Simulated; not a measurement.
**In8H2N8O: geometry relaxation (part 1 of 5)**

- system: In8H2N8O (slab, 19 atoms in the cell)
- method: DFT PBE+D3(BJ), scalar-relativistic, plane waves, PAW, no spin polarisation

The structure derives from a Materials Project entry. The input holds or restrains some coordinates. Forces given for the steps count only the free coordinates. It belongs to a series of runs on one base structure; here: 1 H2O a cell, flat, over a hollow In-N-N site. Figures and captions count atoms from 1; the log counts them from 0 in places.

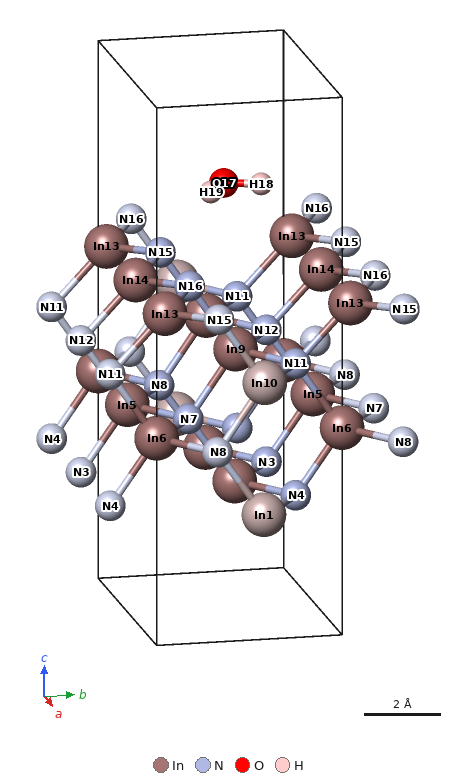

Figure 1. The starting structure (ball-and-stick view of the cell of the calculation, with the vacuum cut short, seen slightly off an axis; neighbours outside the cell are drawn fainter; atoms are numbered from 1 in the order of the input). An atom can appear more than once, as a periodic image.

## Input
```yaml
crystal:
  lattice:
    - [7.0902748289, 0.0, 0.0]
    - [0.0, 5.013581412, 0.0]
    - [0.0, 0.0, 23.3177061217]
  atoms:
    - { symbol: In, position: [0.25, 0.5, 0.343086921] }
    - { symbol: In, position: [0.75, 0.5, 0.343086921] }
    - { symbol: "N", position: [0.5, 0.75, 0.343086921] }
    - { symbol: "N", position: [0.0, 0.75, 0.343086921] }
    - { symbol: In, position: [0.5, 0.0, 0.4191050636] }
    - { symbol: In, position: [0.0, 0.0, 0.4191050636] }
    - { symbol: "N", position: [0.75, 0.25, 0.4191050636] }
    - { symbol: "N", position: [0.25, 0.25, 0.4191050636] }
    - { symbol: In, position: [0.75, 0.5046396975, 0.4974763091] }
    - { symbol: In, position: [0.25, 0.5046396975, 0.4974763091] }
    - { symbol: "N", position: [0.0, 0.7493104233, 0.4973093958] }
    - { symbol: "N", position: [0.5, 0.7493104233, 0.4973093958] }
    - { symbol: In, position: [0.0, 0.0453539912, 0.5644033623] }
    - { symbol: In, position: [0.5, 0.0453539912, 0.5644033623] }
    - { symbol: "N", position: [0.25, 0.2571655059, 0.5743994978] }
    - { symbol: "N", position: [0.75, 0.2571655059, 0.5743994978] }
    - { symbol: O, position: [0.5, 0.519895001, 0.6721792703] }
    - { symbol: H, position: [0.54377662, 0.7074464562, 0.6721792703] }
    - { symbol: H, position: [0.6174353991, 0.4129663338, 0.6721792703] }
basis:
  ecutwfc: 420
kpoints:
  mp_grid: { grid: [3, 4, 1] }
hamiltonian:
  xc: pbe
  dispersion: d3bj
scf:
  occupations: { method: gaussian, width: 0.1 }
output:
  forces: true
  eigenvalues: true
  write_density: true
  write_potential: true
  elf: true
  volumetric_format: npy
relax:
  adjacent_minimum: "off"
  f_tol: 0.04
  max_steps: 100
  constraints: [{ sites: [0, 1, 2, 3, 4, 5, 6, 7] }]
efield:
  axis: 3
  dipole_correction: true
  ramp_width: 0.04
```

Launched with:
```bash
dft run input.yaml --threads 4 --pin off --max-ram 10240MiB --backend cpu --events-out ev --progress --plain --runs-dir out
```

## What the program printed
```
Engine: dft, aarch64-unknown-linux-gnu
Pseudopotentials: kind: paw
Pseudopotential: In, paw, valence charge 13, recommended cutoff 420 eV (normal), In.paw
Pseudopotential: N, paw, valence charge 5, recommended cutoff 420 eV (normal), N.paw
Pseudopotential: O, paw, valence charge 6, recommended cutoff 420 eV (normal), O.paw
Pseudopotential: H, paw, valence charge 1, recommended cutoff 420 eV (normal), H.paw
Functional definition: PBE
  parameter kappa = 0.804
  parameter beta = 0.06672455060314922
  exchange = pbe_x(kappa = kappa, mu = beta*pi^2/3)
  correlation = pbe_c(beta = beta)
Crystal: 19 atoms, lattice volume = 828.890 Å³
Basis set: ecut = 420 eV, 16279 PW (Γ), exchange–correlation on 96×72×320 points (8 copies of the dense FFT grid, shifted against one another)
Bands: 95, of which v1, the nominal top of the filled ones, is band 76 counted from 1 (75 counted from 0)
Symmetry: 1 space group operations
Space group: P1 (ITA 1), of the structure as read, at distance tolerance 9.4e-5 Å
k-points: 7 of 12 (time reversal used)
Non-local potential: In, projectors of the file, l = 0: 2, l = 1: 2, l = 2: 2, l = 3: 2
Non-local potential: N, projectors of the file, l = 0: 2, l = 1: 2, l = 2: 1
Non-local potential: O, projectors of the file, l = 0: 2, l = 1: 2, l = 2: 1
Non-local potential: H, projectors of the file, l = 0: 2, l = 1: 1
PAW form: soft (Blöchl's): semilocal exchange-correlation on the pseudo side does not see the compensation charge
PAW one-centre angular grid: In, 590 points (default); XC on 64 Gauss nodes
PAW one-centre angular grid: N, 110 points (default); XC on 64 Gauss nodes
PAW one-centre angular grid: O, 110 points (default); XC on 64 Gauss nodes
PAW one-centre angular grid: H, 110 points (default); XC on 64 Gauss nodes
Initial density: superposition of atomic densities (neutral atoms: chi_scale 0, normalization atom), corrected by the library's trained network
Initial wavefunctions: pseudopotential atomic-orbital guess
Functional: x = pbe(κ = 0.804, μ = 0.2195149727645171), c = pbe(β = 0.06672455060314922)
SCF iter   1: F=—  HF=-48448.667751 eV  |F-HF|=—  |Δ(HF+E_count)|=         —  Δρ=2.35e-3  dr2=4.58e-2  ethr=1.77e-3  p=-0.083 e·Å  D=-1.81e-2 V/Å  ΔV_dip=0.42 eV  dr2_dipole=2.33e-4  V_vac-E_F(+/−)=5.18/4.76 eV  ⟨swp⟩=6.6  Hψ=2915  notcnv=0  defer=26
efield: sawtooth ramp at fractional position 0.9876 (placed from the atoms, in the widest stretch of the axis that holds none; the zero of the levels goes with the place), width 0.0400; the density the first Hamiltonian is built on has a dipole p = -0.083 e·Å; the dipole correction subtracts the counter field D = -1.81e-2 V/Å, which shifts the + side's vacuum level by +0.42 eV against the − side's; the planar-averaged density in the ramp window peaks in size at 1.2e-5 e/Å³
preconditioner: auto → Resta (q_TF=auto, 2.056 Å⁻¹)  ε∞=2.3  [insulator: Δε(μ)=0.433 eV  Ē_g=13.943 eV  σ=0.100 eV  W_gap=1.00  n_scr=124 (ndim 8)  ℏωp=15.9 eV  f_vac=0.608  D(μ)=0.02/eV (n_scr^D=0)  ε∞_Penn≈2.3  vacuum switching on, ρ_ref=1.4e-2 e/Å³]
SCF iter   2: F=—  HF=-48448.667674 eV  |F-HF|=—  |Δ(HF+E_count)|=   7.63e-5  Δρ=1.26e-3  dr2=1.35e-2  ethr=3.02e-5  p=-0.096 e·Å  D=-2.10e-2 V/Å  ΔV_dip=0.49 eV  dr2_dipole=1.26e-3  V_vac-E_F(+/−)=5.16/4.67 eV  ⟨swp⟩=2.9  Hψ=1396  notcnv=0  defer=57
SCF iter   3: F=—  HF=-48448.668626 eV  |F-HF|=—  |Δ(HF+E_count)|=   9.52e-4  Δρ=8.49e-4  dr2=1.22e-2  ethr=8.91e-6  p=-0.075 e·Å  D=-1.63e-2 V/Å  ΔV_dip=0.38 eV  dr2_dipole=1.50e-3  V_vac-E_F(+/−)=5.05/4.67 eV  ⟨swp⟩=2.0  Hψ=810  notcnv=0  defer=57
SCF iter   4: F=—  HF=-48448.668176 eV  |F-HF|=—  |Δ(HF+E_count)|=   4.51e-4  Δρ=4.35e-4  dr2=4.07e-3  ethr=7.99e-6  p=-0.089 e·Å  D=-1.94e-2 V/Å  ΔV_dip=0.45 eV  dr2_dipole=9.67e-4  V_vac-E_F(+/−)=5.08/4.63 eV  ⟨swp⟩=2.0  Hψ=741  notcnv=0  defer=64
SCF iter   5: F=—  HF=-48448.668012 eV  |F-HF|=—  |Δ(HF+E_count)|=   1.64e-4  Δρ=1.92e-4  dr2=4.04e-4  ethr=2.68e-6  p=-0.081 e·Å  D=-1.76e-2 V/Å  ΔV_dip=0.41 eV  dr2_dipole=6.81e-6  V_vac-E_F(+/−)=5.05/4.64 eV  ⟨swp⟩=2.0  Hψ=678  notcnv=0  defer=69
SCF iter   6: F=—  HF=-48448.668076 eV  |F-HF|=—  |Δ(HF+E_count)|=   6.38e-5  Δρ=7.42e-5  dr2=4.26e-5  ethr=2.66e-7  p=-0.081 e·Å  D=-1.77e-2 V/Å  ΔV_dip=0.41 eV  dr2_dipole=7.62e-7  V_vac-E_F(+/−)=5.04/4.63 eV  ⟨swp⟩=2.0  Hψ=744  notcnv=0  defer=70
SCF iter   7: F=-48448.668112 eV  HF=-48448.668110 eV  |F-HF|=2.60e-6  |Δ(HF+E_count)|=   3.39e-5  Δρ=3.90e-5  dr2=1.30e-5  ethr=2.63e-8  p=-0.081 e·Å  D=-1.76e-2 V/Å  ΔV_dip=0.41 eV  dr2_dipole=1.08e-10  V_vac-E_F(+/−)=5.04/4.63 eV  ⟨swp⟩=23.6  Hψ=7648  notcnv=0
SCF 1 converged in 7 iterations: F = -48448.668112 eV  dr2 = 1.30e-5
  greatest PAW one-centre occupation: 0.984 electrons in one spin orbital (limit 2), on the In atom at site 4 (counted from 0), in its partial waves of l = 2
relax step   1: F+E_penalty+E_count = -48448.66811222 eV  Δ(F+E_penalty+E_count) = +0.000e0 eV  max|allowed force component| = 9.342e-1 eV/Å  Δτ_max = 0.0000 Å  (7 SCF iters, dr2 threshold 4.00e-5 eV, accepted)
Initial density: handed on by an earlier stage of this run
Initial wavefunctions: those handed on with the density
iter 1 solved again at ethr=8.88e-5 eV; its pass at ethr=3.10e-3 eV (dr2=1.35e-1 eV) is discarded
SCF iter   1: F=—  HF=-48448.759375 eV  |F-HF|=—  |Δ(HF+E_count)|=         —  Δρ=6.45e-3  dr2=1.36e-1  ethr=8.88e-5  p=-0.081 e·Å  D=-1.76e-2 V/Å  ΔV_dip=0.41 eV  dr2_dipole=4.34e-3  V_vac-E_F(+/−)=5.05/4.64 eV  ⟨swp⟩=2.0  Hψ=2506  notcnv=0  defer=81
efield: sawtooth ramp at fractional position 0.9876 (handed on by an earlier solve), width 0.0400; the density the first Hamiltonian is built on has a dipole p = -0.081 e·Å; the dipole correction subtracts the counter field D = -1.76e-2 V/Å, which shifts the + side's vacuum level by +0.41 eV against the − side's; the planar-averaged density in the ramp window peaks in size at 1.8e-7 e/Å³
preconditioner: auto → Resta (q_TF=auto, 2.056 Å⁻¹)  ε∞=2.3  [insulator: Δε(μ)=0.419 eV  Ē_g=13.945 eV  σ=0.100 eV  W_gap=1.00  n_scr=124 (ndim 8)  ℏωp=15.9 eV  f_vac=0.608  D(μ)=0.03/eV (n_scr^D=0)  ε∞_Penn≈2.3  vacuum switching on, ρ_ref=1.4e-2 e/Å³]
SCF iter   2: F=—  HF=-48448.752173 eV  |F-HF|=—  |Δ(HF+E_count)|=   7.20e-3  Δρ=3.33e-3  dr2=5.18e-2  ethr=8.88e-5  p=-0.144 e·Å  D=-3.14e-2 V/Å  ΔV_dip=0.73 eV  dr2_dipole=1.81e-3  V_vac-E_F(+/−)=5.33/4.60 eV  ⟨swp⟩=2.1  Hψ=1108  notcnv=0  defer=81
SCF iter   3: F=—  HF=-48448.765812 eV  |F-HF|=—  |Δ(HF+E_count)|=   1.36e-2  Δρ=2.67e-3  dr2=1.27e-1  ethr=3.41e-5  p=-0.116 e·Å  D=-2.54e-2 V/Å  ΔV_dip=0.59 eV  dr2_dipole=2.45e-2  V_vac-E_F(+/−)=5.28/4.69 eV  ⟨swp⟩=2.0  Hψ=1296  notcnv=0  defer=86
SCF iter   4: F=—  HF=-48448.754274 eV  |F-HF|=—  |Δ(HF+E_count)|=   1.15e-2  Δρ=9.39e-4  dr2=1.66e-2  ethr=3.41e-5  p=-0.169 e·Å  D=-3.69e-2 V/Å  ΔV_dip=0.86 eV  dr2_dipole=2.61e-3  V_vac-E_F(+/−)=5.47/4.61 eV  ⟨swp⟩=2.0  Hψ=758  notcnv=0  defer=86
SCF iter   5: F=—  HF=-48448.752450 eV  |F-HF|=—  |Δ(HF+E_count)|=   1.82e-3  Δρ=2.75e-4  dr2=6.15e-4  ethr=1.09e-5  p=-0.157 e·Å  D=-3.43e-2 V/Å  ΔV_dip=0.80 eV  dr2_dipole=3.77e-5  V_vac-E_F(+/−)=5.44/4.64 eV  ⟨swp⟩=2.0  Hψ=796  notcnv=0  defer=81
SCF iter   6: F=—  HF=-48448.752514 eV  |F-HF|=—  |Δ(HF+E_count)|=   6.46e-5  Δρ=8.73e-5  dr2=5.84e-5  ethr=4.04e-7  p=-0.159 e·Å  D=-3.46e-2 V/Å  ΔV_dip=0.81 eV  dr2_dipole=6.23e-7  V_vac-E_F(+/−)=5.44/4.63 eV  ⟨swp⟩=2.0  Hψ=1101  notcnv=0  defer=81
SCF iter   7: F=-48448.752525 eV  HF=-48448.752527 eV  |F-HF|=1.80e-6  |Δ(HF+E_count)|=   1.31e-5  Δρ=3.32e-5  dr2=8.48e-6  ethr=3.59e-8  p=-0.158 e·Å  D=-3.44e-2 V/Å  ΔV_dip=0.80 eV  dr2_dipole=5.21e-8  V_vac-E_F(+/−)=5.44/4.64 eV  ⟨swp⟩=24.1  Hψ=7575  notcnv=0
SCF 2 converged in 7 iterations: F = -48448.752525 eV  dr2 = 8.48e-6
relax step   2: F+E_penalty+E_count = -48448.75252547 eV  Δ(F+E_penalty+E_count) = -8.441e-2 eV  max|allowed force component| = 1.489e0 eV/Å  Δτ_max = 0.1969 Å  (7 SCF iters, dr2 threshold 5.45e-5 eV, accepted)
[... from here on the SCF iterations and repeated set-up lines of each step are left out, up to the last step ...]
SCF 3 converged in 6 iterations: F = -48448.878126 eV  dr2 = 2.83e-5
relax step   3: F+E_penalty+E_count = -48448.87812607 eV  Δ(F+E_penalty+E_count) = -1.256e-1 eV  max|allowed force component| = 1.243e0 eV/Å  Δτ_max = 0.2000 Å  (6 SCF iters, dr2 threshold 1.00e-4 eV, accepted)
SCF 4 converged in 7 iterations: F = -48448.934683 eV  dr2 = 1.20e-5
relax step   4: F+E_penalty+E_count = -48448.93468297 eV  Δ(F+E_penalty+E_count) = -5.656e-2 eV  max|allowed force component| = 2.503e0 eV/Å  Δτ_max = 0.1963 Å  (7 SCF iters, dr2 threshold 1.00e-4 eV, accepted)
SCF 5 converged in 7 iterations: F = -48449.099701 eV  dr2 = 1.79e-5
relax step   5: F+E_penalty+E_count = -48449.09970100 eV  Δ(F+E_penalty+E_count) = -1.650e-1 eV  max|allowed force component| = 1.851e0 eV/Å  Δτ_max = 0.1952 Å  (7 SCF iters, dr2 threshold 1.00e-4 eV, accepted)
SCF 6 converged in 7 iterations: F = -48449.280878 eV  dr2 = 8.19e-6
relax step   6: F+E_penalty+E_count = -48449.28087754 eV  Δ(F+E_penalty+E_count) = -1.812e-1 eV  max|allowed force component| = 1.184e0 eV/Å  Δτ_max = 0.1988 Å  (7 SCF iters, dr2 threshold 1.00e-4 eV, accepted)
SCF 7 converged in 6 iterations: F = -48449.418253 eV  dr2 = 8.76e-5
relax step   7: F+E_penalty+E_count = -48449.41825301 eV  Δ(F+E_penalty+E_count) = -1.374e-1 eV  max|allowed force component| = 7.181e-1 eV/Å  Δτ_max = 0.1959 Å  (6 SCF iters, dr2 threshold 1.00e-4 eV, accepted)
SCF 8 converged in 7 iterations: F = -48449.529936 eV  dr2 = 1.15e-5
relax step   8: F+E_penalty+E_count = -48449.52993586 eV  Δ(F+E_penalty+E_count) = -1.117e-1 eV  max|allowed force component| = 4.299e-1 eV/Å  Δτ_max = 0.1953 Å  (7 SCF iters, dr2 threshold 1.00e-4 eV, accepted)
SCF 9 converged in 7 iterations: F = -48449.619363 eV  dr2 = 1.66e-5
relax step   9: F+E_penalty+E_count = -48449.61936256 eV  Δ(F+E_penalty+E_count) = -8.943e-2 eV  max|allowed force component| = 3.087e-1 eV/Å  Δτ_max = 0.1919 Å  (7 SCF iters, dr2 threshold 6.62e-5 eV, accepted)
SCF 10 converged in 7 iterations: F = -48449.681068 eV  dr2 = 1.98e-5
relax step  10: F+E_penalty+E_count = -48449.68106762 eV  Δ(F+E_penalty+E_count) = -6.171e-2 eV  max|allowed force component| = 2.500e-1 eV/Å  Δτ_max = 0.2000 Å  (7 SCF iters, dr2 threshold 3.42e-5 eV, accepted)
SCF 11 converged in 7 iterations: F = -48449.724438 eV  dr2 = 2.74e-5
relax step  11: F+E_penalty+E_count = -48449.72443826 eV  Δ(F+E_penalty+E_count) = -4.337e-2 eV  max|allowed force component| = 3.892e-1 eV/Å  Δτ_max = 0.1924 Å  (7 SCF iters, dr2 threshold 3.22e-5 eV, accepted)
SCF 12 converged in 6 iterations: F = -48449.748410 eV  dr2 = 6.35e-5
relax step  12: F+E_penalty+E_count = -48449.74841014 eV  Δ(F+E_penalty+E_count) = -2.397e-2 eV  max|allowed force component| = 1.997e-1 eV/Å  Δτ_max = 0.1967 Å  (6 SCF iters, dr2 threshold 9.94e-5 eV, accepted)
SCF 13 converged in 8 iterations: F = -48449.775529 eV  dr2 = 3.32e-6
relax step  13: F+E_penalty+E_count = -48449.77552852 eV  Δ(F+E_penalty+E_count) = -2.712e-2 eV  max|allowed force component| = 4.944e-1 eV/Å  Δτ_max = 0.1951 Å  (8 SCF iters, dr2 threshold 1.05e-5 eV, accepted)
SCF 14 converged in 7 iterations: F = -48449.872817 eV  dr2 = 4.20e-5
relax step  14: F+E_penalty+E_count = -48449.87281739 eV  Δ(F+E_penalty+E_count) = -9.729e-2 eV  max|allowed force component| = 9.972e-1 eV/Å  Δτ_max = 0.1946 Å  (7 SCF iters, dr2 threshold 6.44e-5 eV, accepted)
SCF 15 converged in 7 iterations: F = -48450.075090 eV  dr2 = 6.65e-5
relax step  15: F+E_penalty+E_count = -48450.07509045 eV  Δ(F+E_penalty+E_count) = -2.023e-1 eV  max|allowed force component| = 1.253e0 eV/Å  Δτ_max = 0.1941 Å  (7 SCF iters, dr2 threshold 1.00e-4 eV, accepted)
SCF 16 converged in 7 iterations: F = -48450.158914 eV  dr2 = 2.66e-5
relax step  16: F+E_penalty+E_count = -48450.15891434 eV  Δ(F+E_penalty+E_count) = -8.382e-2 eV  max|allowed force component| = 2.257e0 eV/Å  Δτ_max = 0.1956 Å  (7 SCF iters, dr2 threshold 1.00e-4 eV, accepted)
SCF 17 converged in 7 iterations: F = -48450.364179 eV  dr2 = 3.02e-5
relax step  17: F+E_penalty+E_count = -48450.36417855 eV  Δ(F+E_penalty+E_count) = -2.053e-1 eV  max|allowed force component| = 9.903e-1 eV/Å  Δτ_max = 0.2000 Å  (7 SCF iters, dr2 threshold 1.00e-4 eV, accepted)
SCF 18 converged in 7 iterations: F = -48450.414403 eV  dr2 = 2.71e-5
relax step  18: F+E_penalty+E_count = -48450.41440250 eV  Δ(F+E_penalty+E_count) = -5.022e-2 eV  max|allowed force component| = 1.281e0 eV/Å  Δτ_max = 0.1949 Å  (7 SCF iters, dr2 threshold 1.00e-4 eV, accepted)
SCF 19 converged in 7 iterations: F = -48450.404982 eV  dr2 = 3.64e-5
relax step  19: F+E_penalty+E_count = -48450.40498201 eV  Δ(F+E_penalty+E_count) = +9.420e-3 eV  max|allowed force component| = 7.136e-1 eV/Å  Δτ_max = 0.2000 Å  (7 SCF iters, dr2 threshold 1.00e-4 eV, rejected (line search))
SCF 20 converged in 11 iterations: F = -48450.456879 eV  dr2 = 5.10e-8
relax step  20: F+E_penalty+E_count = -48450.45687913 eV  Δ(F+E_penalty+E_count) = -4.248e-2 eV  max|allowed force component| = 6.093e-1 eV/Å  Δτ_max = 0.1000 Å  (11 SCF iters, accepted)
SCF 21 converged in 6 iterations: F = -48450.479227 eV  dr2 = 2.49e-5
relax step  21: F+E_penalty+E_count = -48450.47922699 eV  Δ(F+E_penalty+E_count) = -2.235e-2 eV  max|allowed force component| = 1.052e-1 eV/Å  Δτ_max = 0.1000 Å  (6 SCF iters, dr2 threshold 8.40e-5 eV, accepted)
SCF 22 converged in 10 iterations: F = -48450.482162 eV  dr2 = 6.07e-8
relax step  22: F+E_penalty+E_count = -48450.48216189 eV  Δ(F+E_penalty+E_count) = -2.935e-3 eV  max|allowed force component| = 1.821e-1 eV/Å  Δτ_max = 0.0739 Å  (10 SCF iters, accepted)
SCF 23 converged in 7 iterations: F = -48450.483890 eV  dr2 = 5.30e-7
relax step  23: F+E_penalty+E_count = -48450.48389009 eV  Δ(F+E_penalty+E_count) = -1.728e-3 eV  max|allowed force component| = 3.194e-1 eV/Å  Δτ_max = 0.0325 Å  (7 SCF iters, dr2 threshold 2.07e-6 eV, accepted)
SCF 24 converged in 7 iterations: F = -48450.432836 eV  dr2 = 1.25e-5
relax step  24: F+E_penalty+E_count = -48450.43283565 eV  Δ(F+E_penalty+E_count) = +5.105e-2 eV  max|allowed force component| = 1.943e0 eV/Å  Δτ_max = 0.1950 Å  (7 SCF iters, dr2 threshold 1.00e-4 eV, rejected (line search))
SCF 25 converged in 10 iterations: F = -48450.489580 eV  dr2 = 6.14e-8
relax step  25: F+E_penalty+E_count = -48450.48958018 eV  Δ(F+E_penalty+E_count) = -5.690e-3 eV  max|allowed force component| = 1.006e-1 eV/Å  Δτ_max = 0.0851 Å  (10 SCF iters, accepted)
SCF 26 converged in 9 iterations: F = -48450.491873 eV  dr2 = 9.54e-8
relax step  26: F+E_penalty+E_count = -48450.49187280 eV  Δ(F+E_penalty+E_count) = -2.293e-3 eV  max|allowed force component| = 1.413e-1 eV/Å  Δτ_max = 0.0654 Å  (9 SCF iters, accepted)
SCF 27 converged in 9 iterations: F = -48450.474813 eV  dr2 = 9.41e-7
relax step  27: F+E_penalty+E_count = -48450.47481332 eV  Δ(F+E_penalty+E_count) = +1.706e-2 eV  max|allowed force component| = 1.127e0 eV/Å  Δτ_max = 0.1464 Å  (9 SCF iters, dr2 threshold 1.98e-6 eV, rejected (line search))
SCF 28 converged in 10 iterations: F = -48450.490928 eV  dr2 = 6.54e-8
relax step  28: F+E_penalty+E_count = -48450.49092826 eV  Δ(F+E_penalty+E_count) = +9.445e-4 eV  max|allowed force component| = 2.314e-1 eV/Å  Δτ_max = 0.0527 Å  (10 SCF iters, rejected (line search))
SCF 29 converged in 9 iterations: F = -48450.493301 eV  dr2 = 3.89e-8
relax step  29: F+E_penalty+E_count = -48450.49330145 eV  Δ(F+E_penalty+E_count) = -1.429e-3 eV  max|allowed force component| = 3.187e-2 eV/Å  Δτ_max = 0.0260 Å  (9 SCF iters, accepted)
SCF 30 converged in 10 iterations: F = -48450.494093 eV  dr2 = 1.45e-8
relax step  30: F+E_penalty+E_count = -48450.49409327 eV  Δ(F+E_penalty+E_count) = -7.918e-4 eV  max|allowed force component| = 1.178e-1 eV/Å  Δτ_max = 0.0597 Å  (10 SCF iters, accepted)
SCF 31 converged in 10 iterations: F = -48450.496040 eV  dr2 = 9.01e-8
relax step  31: F+E_penalty+E_count = -48450.49603976 eV  Δ(F+E_penalty+E_count) = -1.946e-3 eV  max|allowed force component| = 2.337e-1 eV/Å  Δτ_max = 0.1088 Å  (10 SCF iters, accepted)
SCF 32 converged in 7 iterations: F = -48450.503884 eV  dr2 = 5.79e-6
relax step  32: F+E_penalty+E_count = -48450.50388439 eV  Δ(F+E_penalty+E_count) = -7.845e-3 eV  max|allowed force component| = 3.488e-1 eV/Å  Δτ_max = 0.1649 Å  (7 SCF iters, dr2 threshold 5.46e-5 eV, accepted)
SCF 33 converged in 7 iterations: F = -48450.523634 eV  dr2 = 1.56e-5
```

Run time: the PBE+D3(BJ) relaxation behind this (19 atoms in its input) took 15 min of wall time on 4 threads of Arm Neoverse V1, with a peak memory of 1.9 GiB. The host was shared with other jobs. The program was a development build.
